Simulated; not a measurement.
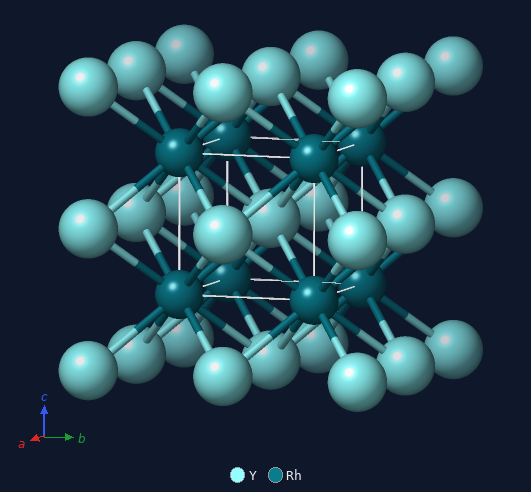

Shown here is a ball-and-stick view of the crystal, taken slightly off an axis. One conventional unit cell is framed, with atoms on its boundary repeated. Atoms of adjacent cells appear where they bond to atoms in the box. Cell: a = 3.43 Å, b = 3.43 Å, c = 3.43 Å, α = 90.00°, β = 90.00°, γ = 90.00°.

Provenance: a structure as deposited in the Crystallography Open Database. Earlier steps of the study may have refined or changed the cell and positions. The program was used for an electronic-structure calculation on it.

State composition, symmetry and coordination.

Formula: YRh. It belongs to space group Pm-3m (No. 221) and has a primitive cubic lattice. It belongs to the family called caesium chloride (CsCl, B2) type. Atoms per cell: 2 (1 Y, 1 Rh). Y is linked to eight Rh in a cubic arrangement at about 3.0 Å. Rh bonds to eight Y in a cubic arrangement at about 3.0 Å. The bonds build a three-dimensional framework.

All computed values are from the program, DFT r2SCAN, scalar-relativistic, plane waves, PAW. Settings: a kinetic-energy cutoff of 500 eV, a 12×12×12 grid in reciprocal space, Gaussian smearing of 0.1 eV, no spin polarisation.

What does the calculation say: metal or gapped?

No gap: in this calculation bands cross the Fermi level.

What net charge does each kind of atom have (Bader)?

Y +1.62 e; Rh -1.62 e.

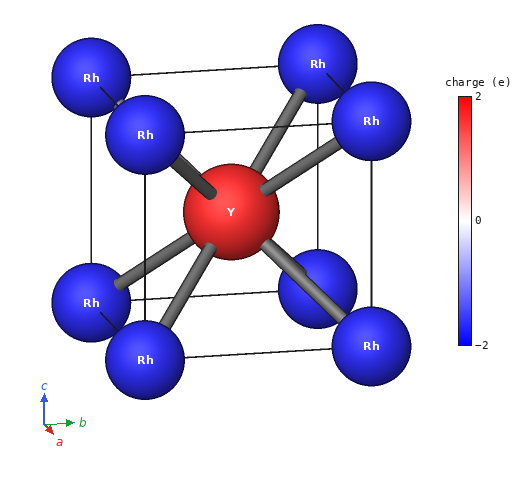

The atoms coloured by those charges. The run's cell of 2 atoms is drawn.

Can this geometry be taken as optimised?

No. All forces vanish to within 0.01 eV/Å. The pressure is -1.7 GPa, so the cell would contract.

The r2SCAN single point behind this (2 atoms in its input) took 37 s (wall time) on one thread (processor not recorded). The command was `dft run input.yaml --threads 1 --pin off --max-ram 2560MiB --backend cpu --events-out ev --progress --plain --runs-dir out`. The program was a development build.
